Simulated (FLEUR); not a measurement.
# ZrO2: 7 runs along one coordinate

System: ZrO2 (Fm-3m, 3 atoms in the cell).
Method: Kohn-Sham DFT of a periodic cell, PBE, all-electron, no spin polarisation (FLEUR MaX-R8.1 (later development tree)).

The 7 runs differ only in the geometry, by an even scaling of the cell at fixed fractional positions. The structure derives from a Materials Project entry.

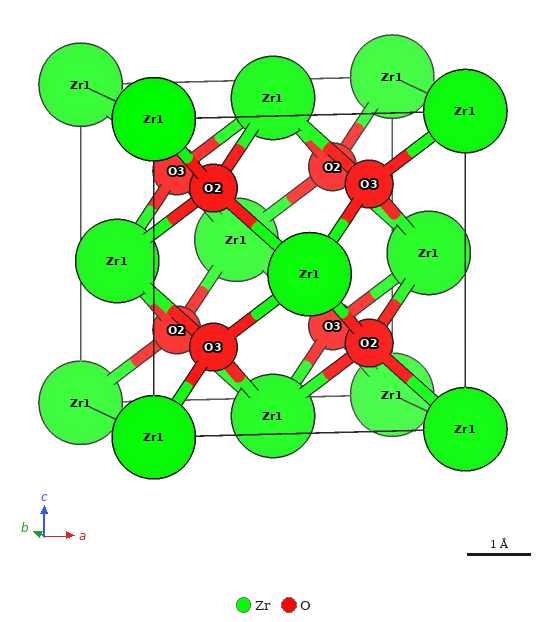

Figure 1. The structure of run 4 (ball-and-stick view of the cell 4 times as large as that of the calculation, set on its symmetry axes, seen slightly off an axis; atoms are numbered from 1 in the order of the input).

## Input of run 4
```
<?xml version="1.0" encoding="UTF-8" standalone="no"?>
<fleurInput fleurInputVersion="0.39">
   <comment>
      ZrO2                                                                                                
   </comment>
   <calculationSetup>
      <cutoffs Kmax="4.9" Gmax="15.2" GmaxXC="15.2" numbands="0"/>
      <scfLoop itmax="60" minDistance="0.00001" maxIterBroyd="15" imix="Anderson" alpha="0.05" precondParam="0.0" spinf="2.0" sdNocoIR="T"/>
      <coreElectrons ctail="T" frcor="F" kcrel="0" coretail_lmax="0"/>
      <xcFunctional name="pbe" relativisticCorrections="F"/>
      <magnetism jspins="1"/>
      <soc l_soc="F" theta="0.0" phi="0.0" spav="F"/>
      <expertModes spex="0" secvar="F"/>
      <geometryOptimization l_f="T" forcealpha="1.0" forcemix="BFGS" epsdisp="0.0005" epsforce="0.0002"/>
      <ldaU l_linMix="F" mixParam="0.05" spinf="1.0"/>
   </calculationSetup>
   <cell>
      <bzIntegration valenceElectrons="24.0" mode="hist" fermiSmearingEnergy="0.00183747">
         <kPointListSelection listName="default-1"/>
         <!-- k-points included here -->
         <xi:include xmlns:xi="http://www.w3.org/2001/XInclude" href="kpts.xml"> </xi:include>
      </bzIntegration>
      <!-- symmetry operations included here -->
      <xi:include xmlns:xi="http://www.w3.org/2001/XInclude" href="sym.xml"> </xi:include>
      <bulkLattice scale="1.0">
         <bravaisMatrix>
            <row-1>    0.0000000000000000     4.8094903811566700     4.8094903811566700</row-1>
            <row-2>    4.8094903811566700     0.0000000000000000     4.8094903811566700</row-2>
            <row-3>    4.8094903811566700     4.8094903811566700     0.0000000000000000</row-3>
         </bravaisMatrix>
      </bulkLattice>
   </cell>
   <atomSpecies>
      <species name="Zirconium (Zr)" element="Zr" atomicNumber="40">
         <mtSphere radius="2.27" gridPoints="773" logIncrement="0.016"/>
         <atomicCutoffs lmax="9" lnonsphr="7"/>
         <electronConfig flipSpins="F">
            <coreConfig>(1s1/2) (2s1/2) (2p1/2) (2p3/2) (3s1/2) (3p1/2) (3p3/2) (3d3/2) (3d5/2)</coreConfig>
            <valenceConfig>(4s1/2) (4p1/2) (4p3/2) (5s1/2) (4d3/2) (4d5/2)</valenceConfig>
            <stateOccupation state="(4d3/2)" spinUp="0.400000" spinDown="0.400000"/>
            <stateOccupation state="(4d5/2)" spinUp="0.600000" spinDown="0.600000"/>
         </electronConfig>
         <energyParameters s="5" p="5" d="4" f="4"/>
         <lo type="SCLO" l="0" n="4" eDeriv="0"/>
         <lo type="SCLO" l="1" n="4" eDeriv="0"/>
         <lo type="SCLO" l="1" n="4" eDeriv="1"/>
         <lo type="SCLO" l="2" n="4" eDeriv="2"/>
         <lo type="SCLO" l="3" n="4" eDeriv="2"/>
      </species>
      <species name="Oxygen (O)" element="O" atomicNumber="8">
         <mtSphere radius="1.47" gridPoints="503" logIncrement="0.021"/>
         <atomicCutoffs lmax="8" lnonsphr="6"/>
         <electronConfig flipSpins="F">
            <coreConfig>(1s1/2)</coreConfig>
            <valenceConfig>(2s1/2) (2p1/2) (2p3/2)</valenceConfig>
            <stateOccupation state="(2p1/2)" spinUp="0.666667" spinDown="0.666667"/>
            <stateOccupation state="(2p3/2)" spinUp="1.333333" spinDown="1.333333"/>
         </electronConfig>
         <energyParameters s="2" p="2" d="3" f="4"/>
         <lo type="SCLO" l="0" n="2" eDeriv="2"/>
         <lo type="SCLO" l="1" n="2" eDeriv="2"/>
         <lo type="SCLO" l="2" n="3" eDeriv="2"/>
      </species>
   </atomSpecies>
   <atomGroups>
      <atomGroup species="Zirconium (Zr)">
         <relPos label="                   1">.0000000000 .0000000000 .0000000000</relPos>
         <force calculate="T" relaxXYZ="TTT"/>
      </atomGroup>
      <atomGroup species="Oxygen (O)">
         <relPos label="                   2">-1.000/4.000 -1.000/4.000 -1.000/4.000</relPos>
         <relPos label="                   3">1.000/4.000 1.000/4.000 1.000/4.000</relPos>
         <force calculate="T" relaxXYZ="TTT"/>
      </atomGroup>
   </atomGroups>
   <output dos="F" band="F" slice="F">
      <checks vchk="F" cdinf="F"/>
      <bandDOS minEnergy="-.5*Htr" maxEnergy="0.5*Htr" sigma="0.015" storeEVData="T"/>
      <vacuumDOS vacdos="F" integ="F" star="F" nstars="0" locx1="0.0" locy1="0.0" locx2="0.0" locy2="0.0" nstm="0" tworkf="0.0"/>
      <unfoldingBand unfoldBand="F" supercellX="1" supercellY="1" supercellZ="1"/>
      <plotting iplot="0" polar="F">
         <plot TwoD="T" vec1="  1.0  0.0  0.0" vec2="  0.0  1.0  0.0" vec3="  0.0  0.0  1.0" zero="  0.0  0.0  0.0" file="plot"/>
      </plotting>
      <chargeDensitySlicing numkpt="0" minEigenval="0.0" maxEigenval="0.0" nnne="0" pallst="F"/>
      <specialOutput eonly="F"/>
      <moessbauerParams electricFieldGradient="T" isomerShift="T" coreHyperfine="T" valenceHyperfine="T"/>
      <magneticCircularDichroism mcd="F" energyLo="-10.0" energyUp="0.0"/>
   </output>
  <!-- We include the file relax.xml here to enable relaxations (see documentation) -->
  <xi:include xmlns:xi="http://www.w3.org/2001/XInclude" href="relax.xml"> <xi:fallback/> </xi:include>
</fleurInput>
```

Command:
```bash
inpgen -f crystal.txt -profile fastHighL; fleur_MPI
```

Run 3 has the same physical settings and fractional positions; its lattice vectors (Å) are:
```
   0.000000    2.527991    2.527991
   2.527991    0.000000    2.527991
   2.527991    2.527991    0.000000
```

## Results, with one run withheld

| run | volume per atom (Å³) | free energy per atom, from the lowest run given (meV) | gap on the mesh (eV) |
| --- | --- | --- | --- |
| 1 | 10.331 | 50.99 | 3.58 |
| 2 | 10.551 | 26.32 | 3.52 |
| 3 | 10.770 | ? | ? |
| 4 | 10.990 | 1.47 | 3.41 |
| 5 | 11.210 | 0.00 | 3.35 |
| 6 | 11.430 | 4.42 | 3.29 |
| 7 | 11.650 | 14.72 | 3.24 |

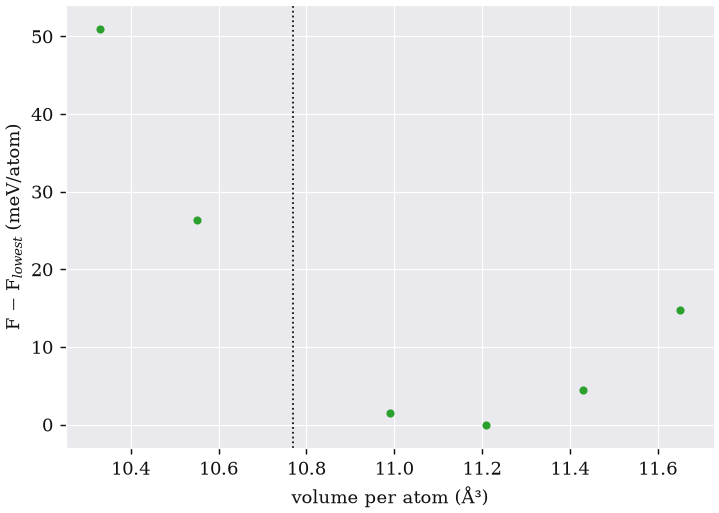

Figure 2. Free energy per atom of the runs given; the dotted line marks run 3.

Estimate the energy of run 3 from the others.

A cubic polynomial in V^(−2/3) (the Birch–Murnaghan form), fitted to the 6 runs given, misses them by at most 0.11 meV per atom. With x = V^(−2/3) − 0.20205 Å⁻², it reads F = 1.1133 + 1619.7 x + 4.6267e+05 x² + 1.9107e+05 x³ (meV per atom). At run 3 it gives 10.13 meV per atom, and the run itself gives 10.12. The fit has its minimum at 11.155 Å³ per atom, where V d²F/dV² gives 236 GPa: the bulk modulus at this level, since symmetry fixes the shape and the positions. The gap on the mesh goes, without turning, from 3.58 eV in run 1 to 3.24 eV in run 7; run 3 has 3.46 eV. These are gaps of this functional on this mesh, which can miss the band edges; they aren't the measured gap.

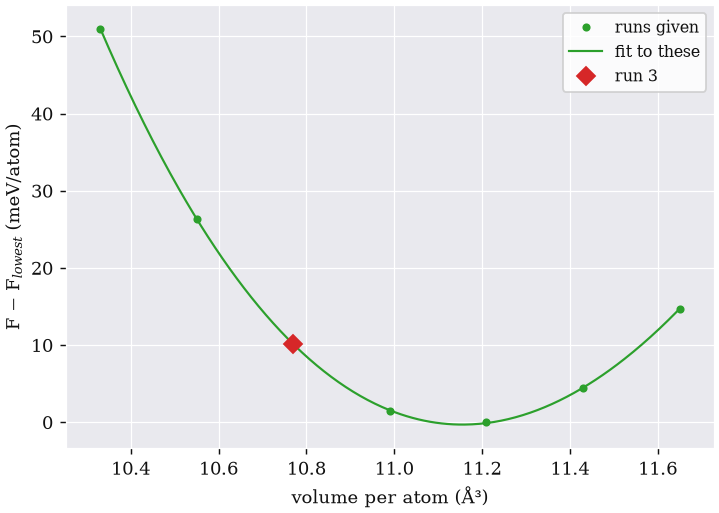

Figure 3. The fit and the withheld run.

## Output (run 3)
```
Welcome to FLEUR        (www.flapw.de)
      MaX-Release 8.1          (www.max-centre.eu)

 ========== k-point set info ==========
 Selected k-point list: default-1
 k-point list type: mesh
 9 x 9 x 9
 Number of k points: 35

 ------------Calculation Setup---------------------------
 Number of MPI-tasks      :            1
 Number of PE/node        :            1
 Number of OMP-threads    :            1
 Most efficient MPI parallelization for:
           1           5           7          35
 Additional eigenvalue parallelization possible
 Number of basis functions:          553
 Approximate size of matrices (H+S) per k-point:         0.005 GB
 --------------------------------------------------------

 Iteration:     1   Distance:      32.12290513 me/bohr^3

 Iteration:     2   Distance:      27.22691233 me/bohr^3

 Iteration:     3   Distance:       8.21576709 me/bohr^3

 Iteration:     4   Distance:       9.79040999 me/bohr^3

 Iteration:     5   Distance:       1.05917749 me/bohr^3

 Iteration:     6   Distance:       1.36484773 me/bohr^3

 Iteration:     7   Distance:       0.29920232 me/bohr^3

 Iteration:     8   Distance:       0.15114858 me/bohr^3

 Iteration:     9   Distance:       0.02374474 me/bohr^3

 Iteration:    10   Distance:       0.03669361 me/bohr^3

 Iteration:    11   Distance:       0.00939165 me/bohr^3

 Iteration:    12   Distance:       0.00101300 me/bohr^3

 Iteration:    13   Distance:       0.00139280 me/bohr^3

 Iteration:    14   Distance:       0.00014267 me/bohr^3

 Iteration:    15   Distance:       0.00000923 me/bohr^3

 ********************************************************************
 Run finished successfully
 Stop message:
   all done
 ********************************************************************
```

Wall times with 3 atoms in the input: PBE equation of state (6 runs), 50 to 67 s each; PBE single point, 91 s. They ran on one thread of Intel Xeon Platinum 8375C (Ice Lake). Each time covers all that its run computed. The hosts were shared with other jobs, which can slow a run.
